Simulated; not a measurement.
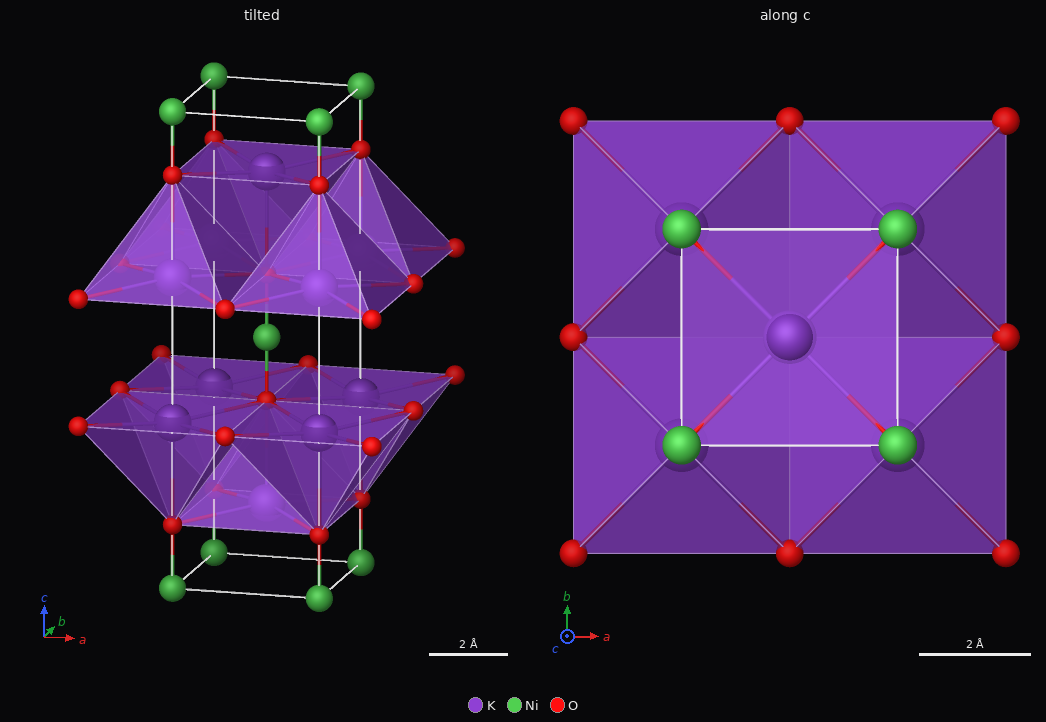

Polyhedral representation of a periodic structure, projected slightly off an axis and along the c axis. The parallelepiped is the conventional unit cell. Some atoms of the next cells are drawn as well.

K$_{2}$NiO$_{2}$, space group I4/mmm (No. 139), a = 3.92 Å, b = 3.92 Å, c = 12.62 Å, α = 90.00°, β = 90.00°, γ = 90.00°.

Computational set-up: DFT PBEsol, scalar-relativistic, plane waves, PAW, 420 eV cutoff, k-points about 0.22 Å⁻¹ apart, Gaussian smearing of 0.02 eV, collinear spins. The state is ferromagnetic, in a cell of 5 atoms.

> Metal or not?

A semiconductor at this level, with a gap of 0.70 eV on the k-mesh (the true edges may lie between mesh points, so the gap can be somewhat smaller).

The cell started as a structure as deposited in the Crystallography Open Database. The picture shows the end point of a geometry optimisation with DFT PBEsol, scalar-relativistic, plane waves, PAW.

Time and hardware: the PBEsol cell relaxation behind this (5 atoms in its input) took 8.7 min (wall time) on one thread of Arm Neoverse V1, with a peak memory of 0.69 GiB. The host was shared, and the program was a development build.
